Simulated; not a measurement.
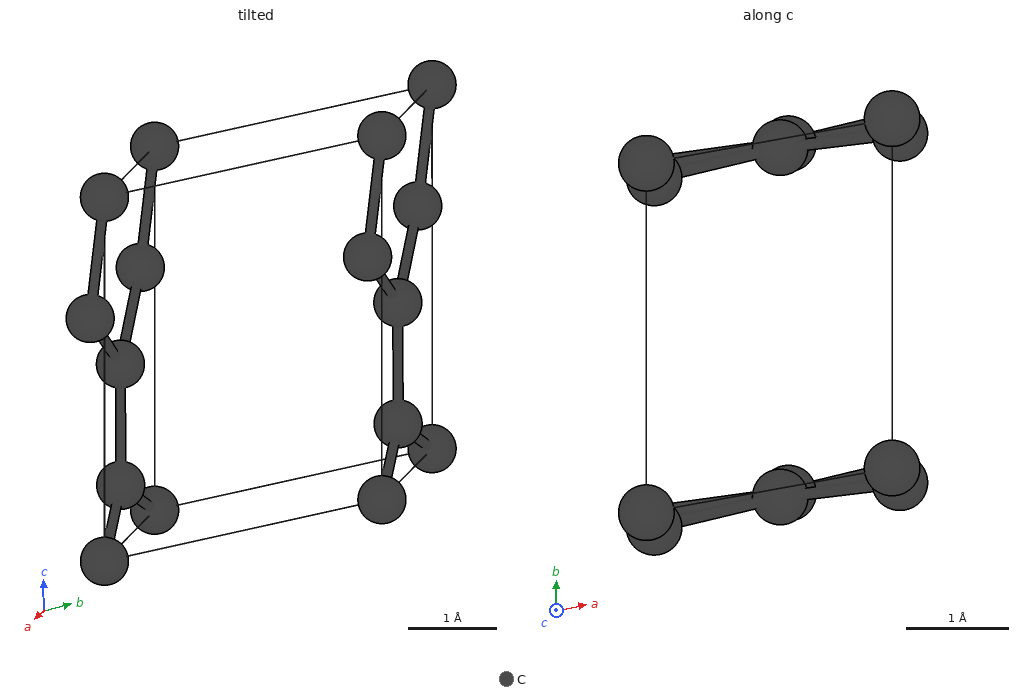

View slightly off an axis and along the c axis, drawn as a ball-and-stick model. The outline marks the unit cell.

The element is carbon. Apart from translations it has no symmetry (space group P1). The cell holds four atoms. About every C there are three C in a distorted trigonal planar arrangement at about 1.2 to 1.5 Å. The bonds build C layers parallel to (010).

It goes back to a structure as deposited in the Crystallography Open Database. The cell was then strained or its atoms displaced on purpose. A calculation with the program used it as input.

At this level of theory the cell isn't at rest (compressed, at 11 GPa and force components up to 13.4 eV/Å), so its distances can differ from those at equilibrium, the more so the softer the solid.

Timing: the PBE+D3(BJ) single point behind this (4 atoms in its input) took 9.1 s on one thread of AMD EPYC 9R45 (Zen 5), with a peak memory of 0.59 GiB. The host was shared with other jobs. The program was a development build.
